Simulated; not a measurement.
**SiC: single-point calculation**

- system: SiC (slab, 8 atoms in the cell)
- method: DFT LDA, scalar-relativistic, plane waves, PAW, PAW set soft_1, no spin polarisation

The structure derives from an entry of the Crystallography Open Database. Figures and captions count atoms from 1; the log counts them from 0 in places.

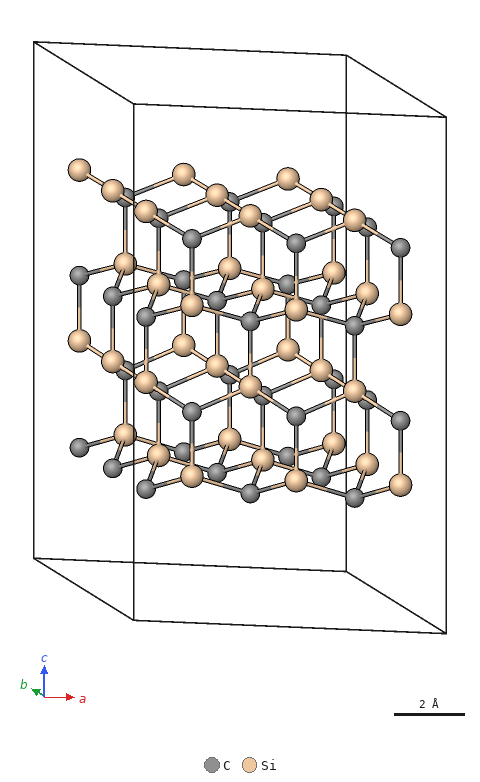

Fig. 1: The structure as given in the input (ball-and-stick view of the 3 × 3 repeat of the cell, with the vacuum cut short, seen slightly off an axis).

**The input**
```yaml
crystal:
  lattice:
    - [3.0563072981, 0.0, 0.0]
    - [-1.5281536491, 2.646839762, 0.0]
    - [0.0, 0.0, 23.6379955727]
  atoms:
    - { symbol: C, position: [0.3333333333, 0.6666666667, 0.1692190858] }
    - { symbol: Si, position: [0.6666666667, 0.3333333333, 0.19557738] }
    - { symbol: C, position: [0.6666666667, 0.3333333333, 0.2753264155] }
    - { symbol: Si, position: [0.3333333333, 0.6666666667, 0.3016847098] }
    - { symbol: C, position: [0.3333333333, 0.6666666667, 0.3826346385] }
    - { symbol: Si, position: [0.6666666667, 0.3333333333, 0.4074695388] }
    - { symbol: C, position: [0.6666666667, 0.3333333333, 0.4898182627] }
    - { symbol: Si, position: [0.3333333333, 0.6666666667, 0.5134951284] }
basis:
  ecutwfc: 420
kpoints:
  mp_grid: { grid: [9, 9, 1] }
hamiltonian:
  xc: lda
  pseudopotentials: { kind: paw, paw: { folder: soft_1 } }
scf:
  occupations: { method: gaussian, width: 0.05 }
output:
  forces: true
  eigenvalues: true
efield:
  axis: 3
  dipole_correction: true
  ramp_width: 0.04
```

Run on 1 thread of Arm Neoverse V2, 24 GiB of memory available, shared host.

Run as:
```bash
dft run input.yaml --threads 1 --pin off --max-ram 3072MiB --backend cpu --events-out ev --progress --plain --runs-dir out
```

**What the program printed**
```
Warning: [file] the record states the generating functional pbe (its physics header spells it `PBE`), which answers neither for hamiltonian.xc's functional nor for the lda family's — results may be inconsistent (PPs are generated against a specific XC)
Warning: [file] the record states the generating functional pbe (its physics header spells it `PBE`), which answers neither for hamiltonian.xc's functional nor for the lda family's — results may be inconsistent (PPs are generated against a specific XC)
Engine: dft, aarch64-unknown-linux-gnu
Pseudopotentials: kind: paw
Pseudopotential: C, paw, valence charge 4, recommended cutoff 420 eV (normal), [file]
Pseudopotential: Si, paw, valence charge 4, recommended cutoff 420 eV (normal), [file]
Functional definition: SPW92
  exchange = slater_x
  correlation = pw_c
Crystal: 8 atoms, lattice volume = 191.221 Å³
Basis set: ecut = 420 eV, 3703 PW (Γ)
Bands: 24, of which v1, the nominal top of the filled ones, is band 16 counted from 1 (15 counted from 0)
Symmetry: 6 space group operations
Space group: P3m1 (ITA 156), of the structure as read, at distance tolerance 5.8e-5 Å
k-points: 12 of 81 (time reversal used)
Non-local potential: C, projectors of the file, l = 0: 2, l = 1: 2, l = 2: 1
Non-local potential: Si, projectors of the file, l = 0: 2, l = 1: 2, l = 2: 1
PAW form: soft (Blöchl's): semilocal exchange-correlation on the pseudo side does not see the compensation charge
PAW frozen core: C, regenerated for the run's functional, and the local potential with it (the file was generated under x = pbe(κ = 0.804, μ = 0.2195149727645171), c = pbe(β = 0.06672455060314922))
PAW frozen core: Si, regenerated for the run's functional, and the local potential with it (the file was generated under x = pbe(κ = 0.804, μ = 0.2195149727645171), c = pbe(β = 0.06672455060314922))
PAW one-centre angular grid: C, 110 points (default); XC on 64 Gauss nodes
PAW one-centre angular grid: Si, 110 points (default); XC on 64 Gauss nodes
Initial density: superposition of atomic densities (neutral atoms: chi_scale 0, normalization atom)
Initial wavefunctions: pseudopotential atomic-orbital guess
Functional: x = slater, c = lda
SCF iter   1: F=—  HF=-3414.018525 eV  |F-HF|=—  |Δ(HF+E_count)|=         —  Δρ=1.05e-1  dr2=6.99e1  ethr=3.10e-3  p=-0.000 e·Å  D=-1.07e-7 V/Å  ΔV_dip=0.00 eV  dr2_dipole=3.11e1  V_vac-E_F(+/−)=8.14/8.14 eV  ⟨swp⟩=9.7  Hψ=2220  notcnv=0  defer=9
efield: sawtooth ramp at fractional position 0.8214 (placed from the atoms, in the widest stretch of the axis that holds none; the zero of the levels goes with the place), width 0.0400; the density the first Hamiltonian is built on has a dipole p = -0.000 e·Å; the dipole correction subtracts the counter field D = -1.07e-7 V/Å, which shifts the + side's vacuum level by +0.00 eV against the − side's; the planar-averaged density in the ramp window peaks in size at 1.5e-7 e/Å³
preconditioner: auto → none  [insulator: Δε(μ)=2.615 eV  Ē_g=12.293 eV  σ=0.050 eV  W_gap=1.00  n_scr=14 (ndim 8)  ℏωp=15.2 eV  f_vac=0.486  D(μ)=0.00/eV (n_scr^D=0)  ε∞_Penn≈2.5]
SCF iter   2: F=—  HF=-4361.343856 eV  |F-HF|=—  |Δ(HF+E_count)|=    9.47e2  Δρ=3.67e-1  dr2=1.74e4  ethr=3.10e-3  p=4.054 e·Å  D=3.84e0 V/Å  ΔV_dip=-90.69 eV  dr2_dipole=1.74e4  V_vac-E_F(+/−)=-15.60/75.09 eV  ⟨swp⟩=33.8  Hψ=9235  notcnv=0  defer=77  recentre
preconditioner: auto → LDOS  [metal: Δε(μ)=0.030 eV  Ē_g=15.338 eV  σ=0.050 eV  W_gap=0.32  n_scr=14 (ndim 8)  ℏωp=14.7 eV  f_vac=0.501  D(μ)=3.15/eV (n_scr^D=12)  β→1.0]
SCF iter   3: F=—  HF=-3410.739217 eV  |F-HF|=—  |Δ(HF+E_count)|=    9.51e2  Δρ=9.04e-2  dr2=5.76e1  ethr=3.10e-3  p=0.075 e·Å  D=7.09e-2 V/Å  ΔV_dip=-1.68 eV  dr2_dipole=2.62e1  V_vac-E_F(+/−)=7.23/8.88 eV  ⟨swp⟩=15.4  Hψ=4032  notcnv=0  defer=45
SCF iter   4: F=—  HF=-3410.044355 eV  |F-HF|=—  |Δ(HF+E_count)|=   6.95e-1  Δρ=7.97e-2  dr2=7.52e1  ethr=3.10e-3  p=0.132 e·Å  D=1.25e-1 V/Å  ΔV_dip=-2.95 eV  dr2_dipole=4.03e1  V_vac-E_F(+/−)=7.03/9.99 eV  ⟨swp⟩=8.8  Hψ=1209  notcnv=0  defer=36
SCF iter   5: F=—  HF=-3408.519359 eV  |F-HF|=—  |Δ(HF+E_count)|=    1.52e0  Δρ=6.80e-2  dr2=6.95e1  ethr=3.10e-3  p=0.198 e·Å  D=1.87e-1 V/Å  ΔV_dip=-4.42 eV  dr2_dipole=4.13e1  V_vac-E_F(+/−)=5.37/9.77 eV  ⟨swp⟩=7.8  Hψ=922  notcnv=0  defer=28
SCF iter   6: F=—  HF=-3405.666897 eV  |F-HF|=—  |Δ(HF+E_count)|=    2.85e0  Δρ=4.41e-2  dr2=3.92e1  ethr=3.10e-3  p=0.309 e·Å  D=2.92e-1 V/Å  ΔV_dip=-6.90 eV  dr2_dipole=2.05e1  V_vac-E_F(+/−)=1.51/8.33 eV  ⟨swp⟩=9.6  Hψ=1058  notcnv=0  defer=36
SCF iter   7: F=—  HF=-3404.762727 eV  |F-HF|=—  |Δ(HF+E_count)|=   9.04e-1  Δρ=3.28e-2  dr2=3.08e1  ethr=3.10e-3  p=0.275 e·Å  D=2.61e-1 V/Å  ΔV_dip=-6.16 eV  dr2_dipole=1.80e1  V_vac-E_F(+/−)=1.04/7.14 eV  ⟨swp⟩=6.7  Hψ=851  notcnv=0  defer=31
SCF iter   8: F=—  HF=-3404.462143 eV  |F-HF|=—  |Δ(HF+E_count)|=   3.01e-1  Δρ=2.25e-2  dr2=1.64e1  ethr=3.10e-3  p=0.298 e·Å  D=2.82e-1 V/Å  ΔV_dip=-6.66 eV  dr2_dipole=9.09e0  V_vac-E_F(+/−)=0.23/6.84 eV  ⟨swp⟩=7.1  Hψ=700  notcnv=0  defer=36
SCF iter   9: F=—  HF=-3404.595266 eV  |F-HF|=—  |Δ(HF+E_count)|=   1.33e-1  Δρ=2.58e-2  dr2=3.88e1  ethr=3.10e-3  p=0.318 e·Å  D=3.01e-1 V/Å  ΔV_dip=-7.11 eV  dr2_dipole=3.00e1  V_vac-E_F(+/−)=0.09/7.16 eV  ⟨swp⟩=5.0  Hψ=523  notcnv=0  defer=30  recentre
SCF iter  10: F=—  HF=-3405.702335 eV  |F-HF|=—  |Δ(HF+E_count)|=    1.11e0  Δρ=3.24e-2  dr2=5.71e1  ethr=3.10e-3  p=0.289 e·Å  D=2.74e-1 V/Å  ΔV_dip=-6.47 eV  dr2_dipole=4.13e1  V_vac-E_F(+/−)=0.96/7.42 eV  ⟨swp⟩=6.6  Hψ=496  notcnv=0  defer=29
SCF iter  11: F=—  HF=-3405.695505 eV  |F-HF|=—  |Δ(HF+E_count)|=   6.83e-3  Δρ=3.31e-2  dr2=5.77e1  ethr=3.10e-3  p=0.248 e·Å  D=2.34e-1 V/Å  ΔV_dip=-5.54 eV  dr2_dipole=4.09e1  V_vac-E_F(+/−)=1.87/7.41 eV  ⟨swp⟩=3.5  Hψ=447  notcnv=0  defer=29
SCF iter  12: F=—  HF=-3405.115065 eV  |F-HF|=—  |Δ(HF+E_count)|=   5.80e-1  Δρ=3.27e-2  dr2=5.35e1  ethr=3.10e-3  p=0.196 e·Å  D=1.85e-1 V/Å  ΔV_dip=-4.38 eV  dr2_dipole=3.74e1  V_vac-E_F(+/−)=2.95/7.34 eV  ⟨swp⟩=4.9  Hψ=396  notcnv=0  defer=30
SCF iter  13: F=—  HF=-3404.438065 eV  |F-HF|=—  |Δ(HF+E_count)|=   6.77e-1  Δρ=2.72e-2  dr2=3.60e1  ethr=3.10e-3  p=0.164 e·Å  D=1.55e-1 V/Å  ΔV_dip=-3.66 eV  dr2_dipole=2.52e1  V_vac-E_F(+/−)=3.56/7.22 eV  ⟨swp⟩=5.2  Hψ=549  notcnv=0  defer=30
SCF iter  14: F=—  HF=-3404.455610 eV  |F-HF|=—  |Δ(HF+E_count)|=   1.75e-2  Δρ=2.46e-2  dr2=2.71e1  ethr=3.10e-3  p=0.112 e·Å  D=1.06e-1 V/Å  ΔV_dip=-2.50 eV  dr2_dipole=1.79e1  V_vac-E_F(+/−)=4.30/6.80 eV  ⟨swp⟩=5.9  Hψ=515  notcnv=0  defer=30
SCF iter  15: F=—  HF=-3404.312042 eV  |F-HF|=—  |Δ(HF+E_count)|=   1.44e-1  Δρ=1.61e-2  dr2=1.24e1  ethr=3.10e-3  p=0.099 e·Å  D=9.35e-2 V/Å  ΔV_dip=-2.21 eV  dr2_dipole=8.33e0  V_vac-E_F(+/−)=4.65/6.86 eV  ⟨swp⟩=2.6  Hψ=394  notcnv=0  defer=27
SCF iter  16: F=—  HF=-3404.220216 eV  |F-HF|=—  |Δ(HF+E_count)|=   9.18e-2  Δρ=7.12e-3  dr2=1.94e0  ethr=3.10e-3  p=0.124 e·Å  D=1.18e-1 V/Å  ΔV_dip=-2.78 eV  dr2_dipole=1.35e0  V_vac-E_F(+/−)=4.27/7.05 eV  ⟨swp⟩=4.2  Hψ=387  notcnv=0  defer=27
SCF iter  17: F=—  HF=-3404.221561 eV  |F-HF|=—  |Δ(HF+E_count)|=   1.35e-3  Δρ=7.74e-3  dr2=2.63e0  ethr=3.10e-3  p=0.124 e·Å  D=1.17e-1 V/Å  ΔV_dip=-2.77 eV  dr2_dipole=1.82e0  V_vac-E_F(+/−)=4.28/7.05 eV  ⟨swp⟩=2.4  Hψ=421  notcnv=0  defer=23
SCF iter  18: F=—  HF=-3404.211843 eV  |F-HF|=—  |Δ(HF+E_count)|=   9.72e-3  Δρ=2.14e-3  dr2=2.38e-1  ethr=3.10e-3  p=0.112 e·Å  D=1.06e-1 V/Å  ΔV_dip=-2.50 eV  dr2_dipole=1.55e-1  V_vac-E_F(+/−)=4.46/6.97 eV  ⟨swp⟩=1.8  Hψ=304  notcnv=0  defer=23
SCF iter  19: F=—  HF=-3404.210370 eV  |F-HF|=—  |Δ(HF+E_count)|=   1.47e-3  Δρ=2.53e-3  dr2=2.88e-1  ethr=7.43e-4  p=0.113 e·Å  D=1.07e-1 V/Å  ΔV_dip=-2.52 eV  dr2_dipole=1.97e-1  V_vac-E_F(+/−)=4.44/6.97 eV  ⟨swp⟩=2.8  Hψ=338  notcnv=0  defer=26
SCF iter  20: F=—  HF=-3404.209642 eV  |F-HF|=—  |Δ(HF+E_count)|=   7.28e-4  Δρ=1.37e-3  dr2=7.90e-2  ethr=7.43e-4  p=0.112 e·Å  D=1.06e-1 V/Å  ΔV_dip=-2.50 eV  dr2_dipole=5.44e-2  V_vac-E_F(+/−)=4.44/6.95 eV  ⟨swp⟩=1.2  Hψ=268  notcnv=0  defer=24
SCF iter  21: F=—  HF=-3404.208814 eV  |F-HF|=—  |Δ(HF+E_count)|=   8.27e-4  Δρ=2.70e-4  dr2=4.44e-3  ethr=2.47e-4  p=0.111 e·Å  D=1.05e-1 V/Å  ΔV_dip=-2.48 eV  dr2_dipole=2.86e-3  V_vac-E_F(+/−)=4.44/6.92 eV  ⟨swp⟩=3.3  Hψ=367  notcnv=0  defer=25
SCF iter  22: F=—  HF=-3404.208789 eV  |F-HF|=—  |Δ(HF+E_count)|=   2.59e-5  Δρ=7.99e-5  dr2=3.91e-4  ethr=1.39e-5  p=0.111 e·Å  D=1.05e-1 V/Å  ΔV_dip=-2.47 eV  dr2_dipole=2.51e-4  V_vac-E_F(+/−)=4.44/6.91 eV  ⟨swp⟩=1.5  Hψ=299  notcnv=0  defer=24
SCF iter  23: F=—  HF=-3404.208795 eV  |F-HF|=—  |Δ(HF+E_count)|=   6.14e-6  Δρ=4.82e-5  dr2=8.52e-5  ethr=1.22e-6  p=0.111 e·Å  D=1.05e-1 V/Å  ΔV_dip=-2.48 eV  dr2_dipole=5.68e-5  V_vac-E_F(+/−)=4.43/6.91 eV  ⟨swp⟩=1.5  Hψ=271  notcnv=0  defer=23
SCF iter  24: F=—  HF=-3404.208820 eV  |F-HF|=—  |Δ(HF+E_count)|=   2.49e-5  Δρ=2.41e-5  dr2=2.99e-5  ethr=2.66e-7  p=0.111 e·Å  D=1.05e-1 V/Å  ΔV_dip=-2.48 eV  dr2_dipole=1.93e-5  V_vac-E_F(+/−)=4.43/6.91 eV  ⟨swp⟩=1.5  Hψ=300  notcnv=0  defer=23
SCF iter  25: F=—  HF=-3404.208820 eV  |F-HF|=—  |Δ(HF+E_count)|=   4.74e-7  Δρ=6.11e-6  dr2=2.15e-6  ethr=9.33e-8  p=0.111 e·Å  D=1.05e-1 V/Å  ΔV_dip=-2.48 eV  dr2_dipole=1.29e-6  V_vac-E_F(+/−)=4.43/6.91 eV  ⟨swp⟩=1.0  Hψ=265  notcnv=0  defer=23
SCF iter  26: F=-3404.208820 eV  HF=-3404.208820 eV  |F-HF|=5.28e-8  |Δ(HF+E_count)|=   2.16e-7  Δρ=5.08e-6  dr2=7.27e-8  ethr=3.13e-10  p=0.111 e·Å  D=1.05e-1 V/Å  ΔV_dip=-2.48 eV  dr2_dipole=4.97e-13  V_vac-E_F(+/−)=4.43/6.91 eV  ⟨swp⟩=26.1  Hψ=3763  notcnv=0
SCF 1 converged in 26 iterations: F = -3404.208820 eV  dr2 = 7.27e-8
  greatest PAW one-centre occupation: 0.658 electrons in one spin orbital (limit 2), on the C atom at site 0 (counted from 0), in its partial waves of l = 0
```

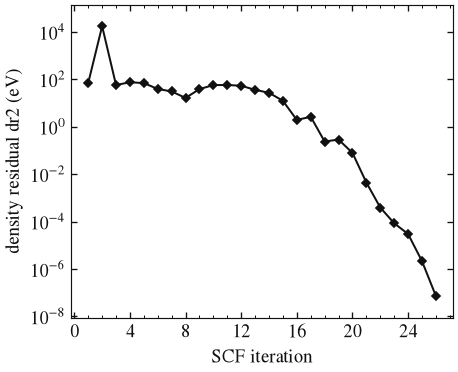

Fig. 2: Convergence of the self-consistent field: density residual dr2 against the SCF iteration. The residual falls unevenly and jumps up by a factor of two or more 2 times on the way down.

```
SCF converged after 26 iterations
Free energy (F): -3404.208820 eV
Harris-Foulkes:  -3404.208820 eV  (|F-HF|=5.28e-8)
Internal energy: -3404.199956 eV  (E = F + TS)
E sigma→0 (E₀):  -3404.204388 eV
Entropy (-TS):   -0.008864 eV (-1.108 meV/atom)
Fermi energy:    1.207073 eV
Dipole field:    D = 0.104837 V/Å  (p = 0.110787 e·Å, saw-weighted, corrected)
Work function:   Φ+ = 4.4335 eV   Φ− = 6.9117 eV
Levels:          The Fermi level and band energies are counted from a zero that moves with the ramp; work functions are not
--- Per-component energies (eV) ---
  E_band       = -173.934339
  E_kinetic    = 527.980931
  E_local      = -15532.532600  (includes V_loc(G=0)·N_el)
  E_nonlocal   = 190.993494
  E_hartree    = 7556.221669
  E_xc         = -416.457433
  E_vxc        = -430.711828  (∫ρ·V_xc dr)
  E_paw        = -2309.695040  (= ΣΔE_a)
  E_vpaw       = -42.078867  (= ΣTr[D̂ρ^β])
  E_aug_tail   = 0.000189  (compensation charges beyond the density's cutoff)
  E_efield     = 0.005807  (sawtooth field / dipole correction)
  E_vefield    = -0.031686  (∫n·V_field dr)
  E_ewald      = 6578.694373
  E_core_change = 0.588653  (= ΣΔE_core)
  E_smearing   = -0.008864  (= −TS)
  E_closure    = -0.000000  (closes the sum)
  Σ components = -3404.208820   (vs F -3404.208820, Δ=0.00e0)
--- Forces (eV/Å), atoms counted from 1 ---
  atom   1  C     -0.00000000    -0.00000000     2.46049178
  atom   2  Si     0.00000000     0.00000000    -3.06568378
  atom   3  C      0.00000000     0.00000000     1.32527669
  atom   4  Si    -0.00000000    -0.00000000    -0.72016506
  atom   5  C     -0.00000000    -0.00000000     0.01563203
  atom   6  Si     0.00000000     0.00000000    -0.00446493
  atom   7  C      0.00000000     0.00000000    -0.01090733
  atom   8  Si    -0.00000000    -0.00000000    -0.00021718
  max |Σ_I F_I| component: 3.78e-5 eV/Å
--- Band table (eV; the first three rows and the last of 12) ---
  k-point 0: bands = ["-15.4126", "-14.3620", "-13.2060", "-11.4111", "-7.7081", "-5.2861", "-2.6114", "-1.4635", "-1.4635", "-0.8617", "-0.8617", "-0.1590", "-0.1590", "0.5099", "1.3414", "1.3998", "1.3998", "5.1055", "5.4019", "6.0752", "6.7175", "6.7175", "6.9194", "7.1278"]
  k-point 1: bands = ["-15.1970", "-14.1506", "-13.0019", "-11.2054", "-7.5244", "-5.1474", "-2.6656", "-2.4298", "-1.7772", "-1.6823", "-1.1247", "-1.1152", "-0.3944", "0.3663", "0.8453", "1.1695", "1.3850", "5.3736", "5.6204", "6.1888", "6.3871", "7.1154", "7.2186", "7.2359"]
  k-point 2: bands = ["-14.5613", "-13.5294", "-12.4070", "-10.6054", "-7.0388", "-5.1328", "-4.2606", "-3.8848", "-2.9410", "-2.4155", "-2.1760", "-1.6757", "-1.2176", "-0.9185", "0.6553", "1.0458", "1.2707", "4.2675", "5.1002", "5.8629", "6.1786", "6.8301", "7.2584", "7.8137"]
  k-point 11: bands = ["-11.1552", "-10.9659", "-10.3043", "-8.4742", "-7.6540", "-7.3760", "-6.7308", "-6.3559", "-5.7659", "-5.3721", "-4.7960", "-3.3328", "-3.1610", "-2.9650", "-1.7043", "1.2425", "1.6289", "2.9698", "4.9330", "5.7300", "6.8524", "6.9390", "8.1617", "8.1972"]
```

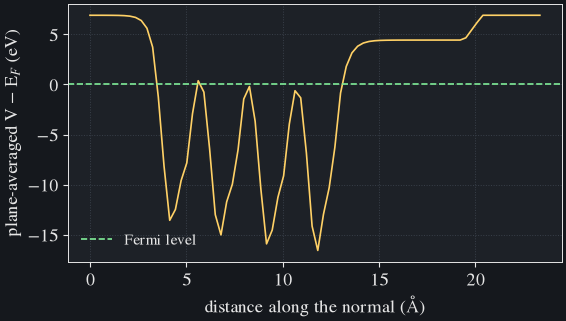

Fig. 3: Plane average of the electrostatic potential energy of an electron across the cell, from the Fermi level. The vacuum level lies 4.43 eV above the Fermi level on the upper side and 6.91 eV on the lower.

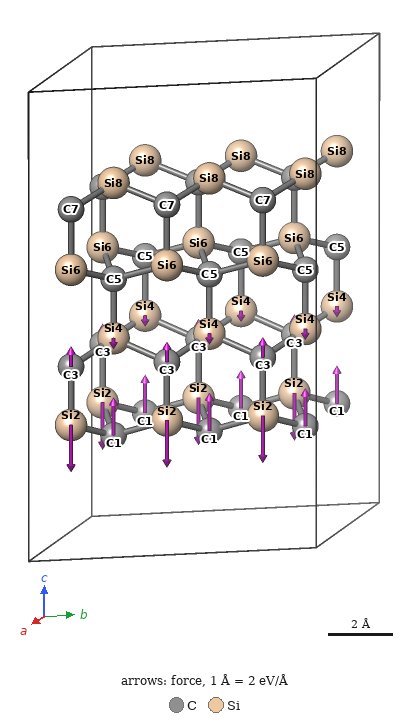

Fig. 4: Forces on the atoms as pink arrows (ball-and-stick view of the 2 × 3 repeat of the cell, with the vacuum cut short, seen slightly off an axis; atoms are numbered from 1 in the order of the input); the smallest are left out. The largest act on Si2 (3.07 eV/Å); C1 (2.46 eV/Å); C3 (1.33 eV/Å). The geometry is not a stationary point of this energy.

**Results in brief**

```csv
quantity,value
outcome,converged
electrons treated,32
free energy,−3404.2088 eV
"work function, top face",4.43 eV
"work function, bottom face",6.91 eV
Fermi energy,1.207 eV
gap on the k-point mesh,none (metallic)
work function (upper face),4.43 eV
largest force (length of the vector),3.066 eV/Å
wall time,17 s
peak memory,0.32 GiB
```

**Remarks**

Notes on the run: the PAW datasets were made with another functional.
